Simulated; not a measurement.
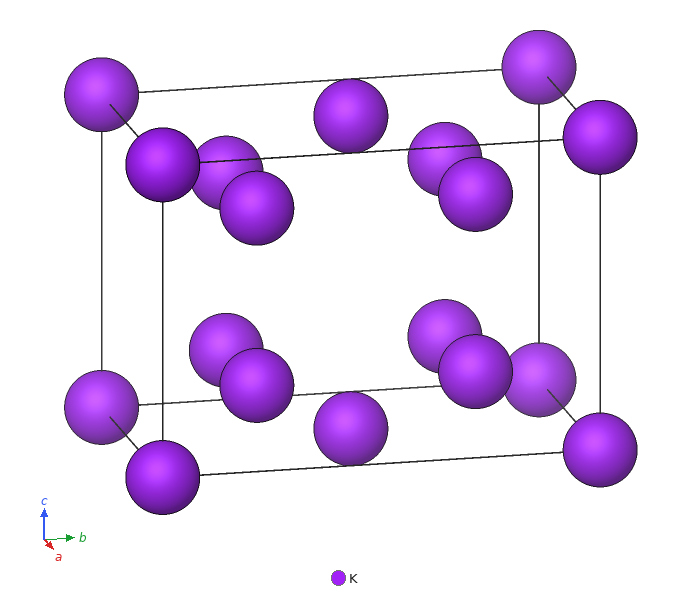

Spheres-only representation of a periodic structure, projected slightly off an axis. Atoms at the boundary of the conventional unit cell (the box) are drawn once for each face, edge or corner they touch.

Cell constants: a = 6.86 Å, b = 11.50 Å, c = 8.31 Å, α = 90.00°, β = 90.00°, γ = 90.00°.

**What is the cell content?**

10 (potassium), counting shared atoms by their share.

**To which lattice type does it belong?**

Base-centred orthorhombic.

**What is the Hermann-Mauguin symbol of the space group?**

Cmmm (No. 65), with K on 8m and K on 2a.

The model was built from a structure as deposited in the Crystallography Open Database. The cell was then strained or its atoms displaced on purpose. An electronic-structure calculation with the program was run on it.

At this level of theory the cell isn't at rest (force components up to 0.7 eV/Å), so its distances can differ from those at equilibrium, the more so the softer the solid.

Time and hardware: the PBE single point behind this (5 atoms in its input) took 22 s of wall time on one thread (processor not recorded). The program was a development build.
